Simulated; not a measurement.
# TaW11Se24 (cell with a defect): what the fields show

Input

```
crystal:
  lattice:
    - [-6.5580194501, -1.0e-10, -7.0056146714]
    - [3.279009725, 5.6794114423, -7.0056146714]
    - [3.2790097251, -5.6794114423, -7.0056146714]
  atoms:
    - { symbol: Ta, position: [-0.0012412983, 0.4997964636, 0.5029546145], spin: 0.143 }
    - { symbol: W, position: [0.6666666667, 0.1666666667, 0.1666666667] }
    - { symbol: W, position: [0.8333333333, 0.3333333333, 0.8333333333] }
    - { symbol: W, position: [0.3333333333, 0.3333333333, 0.3333333333] }
    - { symbol: W, position: [0.8333333333, 0.8333333333, 0.3333333333] }
    - { symbol: W, position: [0.5, 0.5, 0.0] }
    - { symbol: W, position: [0.1666666667, 0.1666666667, 0.6666666667] }
    - { symbol: W, position: [0.0, 0.0, 0.0] }
    - { symbol: W, position: [0.6666666667, 0.6666666667, 0.6666666667] }
    - { symbol: W, position: [0.5, 0.0, 0.5] }
    - { symbol: W, position: [0.1666666667, 0.6666666667, 0.1666666667] }
    - { symbol: W, position: [0.3333333333, 0.8333333333, 0.8333333333] }
    - { symbol: Se, position: [0.7515630246, 0.4178319073, 0.5826857614], spin: 0.143 }
    - { symbol: Se, position: [0.4198142434, 0.0864809101, 0.2531475768] }
    - { symbol: Se, position: [0.5864809101, 0.2531475768, 0.9198142434] }
    - { symbol: Se, position: [0.0891206279, 0.2418194096, 0.4196118579], spin: 0.143 }
    - { symbol: Se, position: [0.5864809101, 0.7531475768, 0.4198142434] }
    - { symbol: Se, position: [0.2531475768, 0.4198142434, 0.0864809101] }
    - { symbol: Se, position: [0.9198142434, 0.0864809101, 0.7531475768] }
    - { symbol: Se, position: [0.7531475768, 0.9198142434, 0.0864809101] }
    - { symbol: Se, position: [0.4198142434, 0.5864809101, 0.7531475768] }
    - { symbol: Se, position: [0.2531475768, 0.9198142434, 0.5864809101] }
    - { symbol: Se, position: [0.9259725772, 0.5817295343, 0.2572730891], spin: 0.143 }
    - { symbol: Se, position: [0.0864809101, 0.7531475768, 0.9198142434] }
    - { symbol: Se, position: [0.5801857566, 0.2468524232, 0.4135190899] }
    - { symbol: Se, position: [0.2468524232, 0.9135190899, 0.0801857566] }
    - { symbol: Se, position: [0.4135190899, 0.0801857566, 0.7468524232] }
    - { symbol: Se, position: [0.9135190899, 0.0801857566, 0.2468524232] }
    - { symbol: Se, position: [0.4135190899, 0.5801857566, 0.2468524232] }
    - { symbol: Se, position: [0.0801857566, 0.2468524232, 0.9135190899] }
    - { symbol: Se, position: [0.7468524232, 0.9135190899, 0.5801857566] }
    - { symbol: Se, position: [0.5801857566, 0.7468524232, 0.9135190899] }
    - { symbol: Se, position: [0.2485951295, 0.4261652276, 0.5765875957], spin: 0.143 }
    - { symbol: Se, position: [0.0731011324, 0.7414365508, 0.4062999807], spin: 0.143 }
    - { symbol: Se, position: [0.7468524232, 0.4135190899, 0.0801857566] }
    - { symbol: Se, position: [0.9127089815, 0.580263269, 0.7469661601], spin: 0.143 }
  host:
    lattice:
      - [3.2790097251, 0.0, 0.0]
      - [-1.6395048626, 2.8397057211, 0.0]
      - [0.0, 0.0, 7.0056146714]
    atoms:
      - { symbol: W, position: [0.0, 0.0, 0.0] }
      - { symbol: Se, position: [0.3333333333, 0.6666666667, 0.2405572697] }
      - { symbol: Se, position: [0.3333333333, 0.6666666667, 0.7594427303] }
basis:
  ecutwfc: 420
  xc_grid: 2
kpoints:
  mp_grid: { grid: [2, 2, 2], shift: [0.5, 0.5, 0.5] }
hamiltonian:
  xc: pbe
  dispersion: d3bj
scf:
  occupations: { method: gaussian, width: 0.01 }
output:
  forces: true
  stress: false
  eigenvalues: true
  populations: true
  charged_corrections:
    defect_position: [0.0, 0.5, 0.5]
    epsilon: [[14.1909, 0.0, 0.0], [0.0, 14.1909, 0.0], [0.0, 0.0, 5.3021]]
  write_density: true
  write_potential: true
  elf: true
  volumetric_format: npy
magnetization:
  spin_polarized: true
relax:
  adjacent_minimum: "off"
  f_tol: 0.025
  max_steps: 45
```

Command:

```sh
dft run input.yaml --threads 4 --pin off --max-ram 10240MiB --backend cpu --events-out ev --progress --plain --runs-dir out
```

The fields are those of the run's last geometry, not of the input's.

The program warned that a starting moment wasn't kept; spin-polarised, but the moments vanished.

These are results of DFT PBE+D3(BJ), scalar-relativistic, plane waves, PAW, not measurements.

In a PAW calculation such maps are meaningful between the atoms, not at the nuclei.

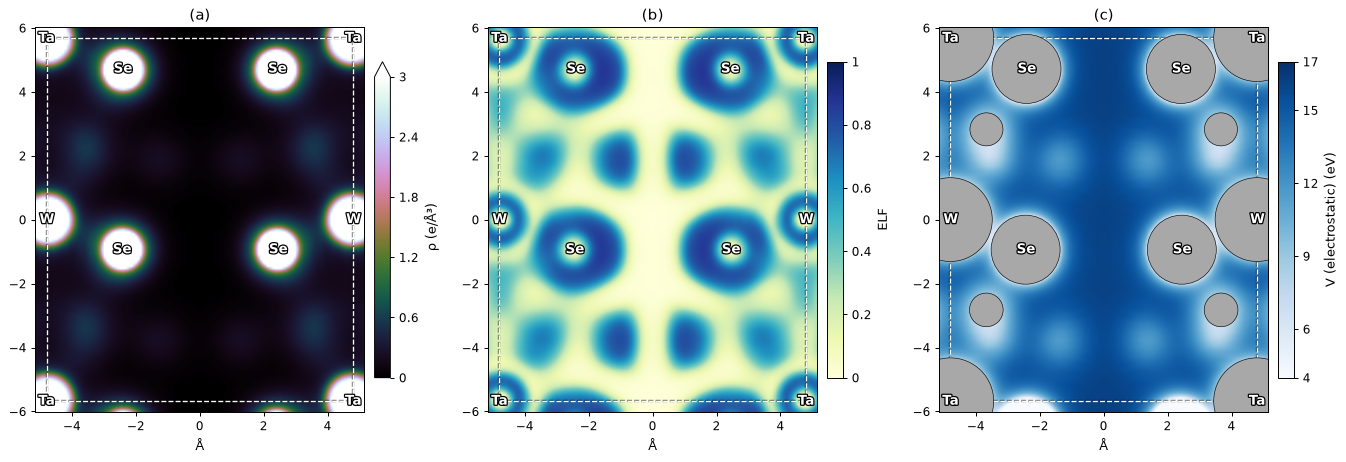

Figure 1. (a) valence electron density; (b) ELF; (c) electrostatic potential energy of an electron on the (011) plane of the calculation cell. Grey discs cover the atomic cores in the potential map.

Q: What does the map show?

A: The section cuts through Ta, W and Se sites.
W–Se (2.54 Å): ρ at the midpoint is about 0.55 e/Å³; the ELF is about 0.55 at the midpoint.
Ta–Se (2.57 Å): ρ is about 0.5 e/Å³ halfway; the ELF is about 0.50 at the midpoint.
Between the atoms the lowest density in this plane is 0.008 e/Å³.
The features right at Ta and W lie inside the PAW spheres, where the map follows smoothed inner orbitals and isn't to be read closely.
Outside the cores the potential energy rises away from the atoms and is highest about 2.3 Å from the nearest atoms; its zero is arbitrary.

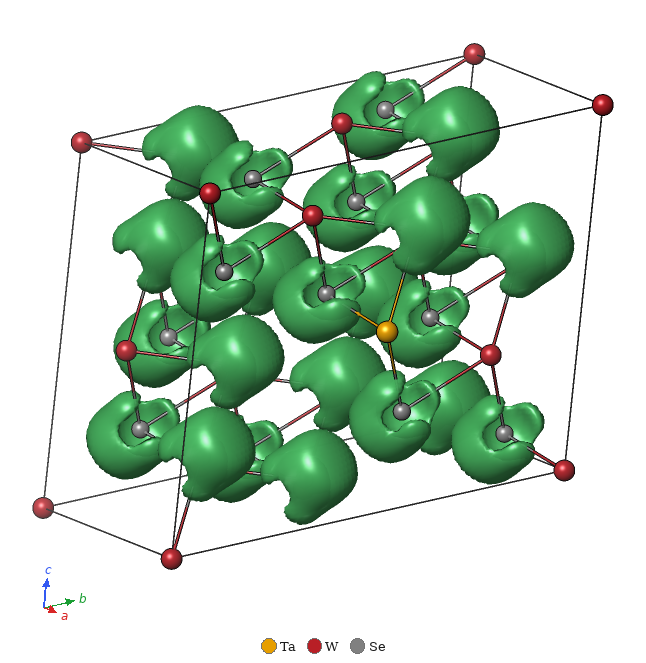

Figure 2. Isosurface of the electron localisation function at 0.75 (green), seen slightly off an axis. Only the valence region is drawn (cores and ρ < 0.01 e/Å³ removed). Sticks mark near contacts.

Q: Identify the bonds, lone pairs and shells in this picture.

A: The ELF exceeds this value in 24 regions wrapped around Se (the valence shell of each), counted in one cell of 36 atoms. Regions shared between cells count once. Profiles from the grid: W–Se (2.53 Å): the ELF is about 0.55 at the midpoint.

Time and hardware: the PBE+D3(BJ) relaxation behind this (36 atoms in its input) took 6.4 min of wall time on 4 threads of Intel Xeon 6975P-C (Granite Rapids), with a peak memory of 5.3 GiB. The machine was shared, and the program was a development build.
